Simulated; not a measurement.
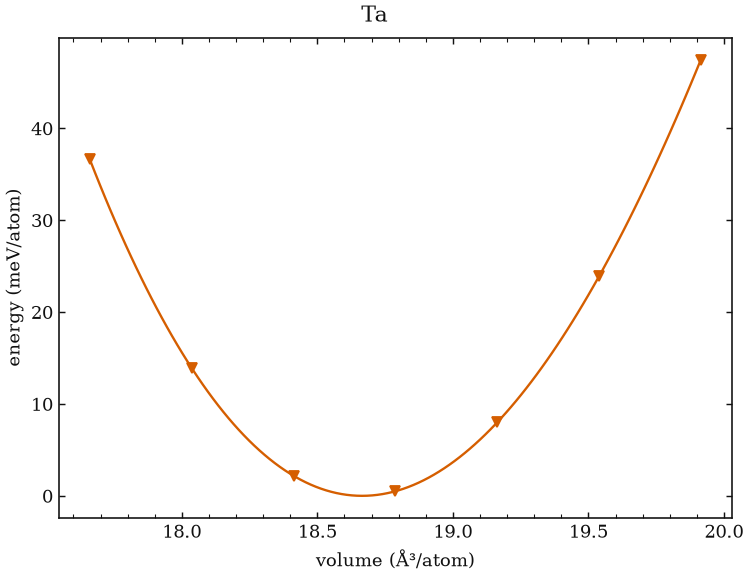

The figure shows the energy against volume for Ta, space group Fm-3m (No. 225).

The given structure:
```
CELL_PARAMETERS angstrom
0.00000 2.11000 2.11000
2.11000 0.00000 2.11000
2.11000 2.11000 0.00000
ATOMIC_POSITIONS crystal
Ta 0.00000 0.00000 0.00000
```

Method: plane-wave DFT, no spin polarisation; energies at scaled volumes of the given cell, shape and fractions fixed, counted from the fit's minimum, third-order Birch-Murnaghan fit. Level: r2SCAN.

- k mesh: 11×11×11
- occupations: Fermi–Dirac
- smearing width: 0.05 eV
- potentials: built-in PAW
- wave cutoff: 500 eV
- density cutoff: 2000 eV

From this curve and the settings, what does the calculation give for the pressure at the same points?

The pressure falls from 12.16 GPa at volume 17.66 Å³/atom to −11.59 GPa at 19.92 Å³/atom, and changes sign near 18.67 Å³/atom.

| volume (Å³/atom) | pressure (GPa) |
| --- | --- |
| 17.66 | 12.16 |
| 18.04 | 7.27 |
| 18.41 | 2.80 |
| 18.79 | −1.30 |
| 19.16 | −5.04 |
| 19.54 | −8.47 |
| 19.92 | −11.59 |

Time and hardware: the r2SCAN equation of state behind this needed 6.5 s (wall time) on 2 threads of AMD EPYC 7B13 (Zen 3). The host was shared, so the time is rough. The program was a development build.
